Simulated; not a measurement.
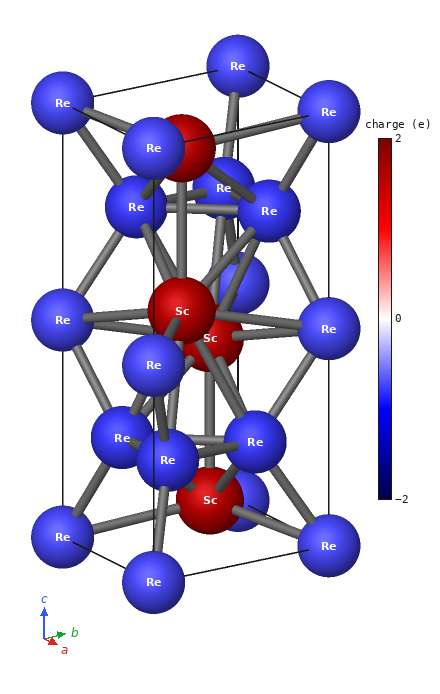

A ball-and-stick rendering, viewed slightly off an axis. Thin lines show the simulation cell, with boundary atoms drawn in all their periodic places. The atoms of this ScRe2 cell are coloured by their Bader charge.

The numbers come from DFT, PAW plane waves, PBE, using 420 eV cutoff, k-point mesh 8×8×4, Fermi-Dirac smearing of 0.1 eV, no spin polarisation.

> Which way does the charge move?

Most positive: Sc; most negative: Re. Charges: about Sc +1.5 e; Re -0.8 to -0.7 e.

About the cell: it is a structure as deposited in the Crystallography Open Database, scaled to 99.2 % of the listed volume, and it is unrelaxed. An electronic-structure calculation with the program was run on it.

At this level of theory the cell isn't at rest (compressed, at 4 GPa and force components up to 1.7 eV/Å), so its distances can differ from those at equilibrium, the more so the softer the solid.

Run time: the run behind this (12 atoms in its input) took 3.5 min of wall time on one thread (processor not recorded). The program was a development build.
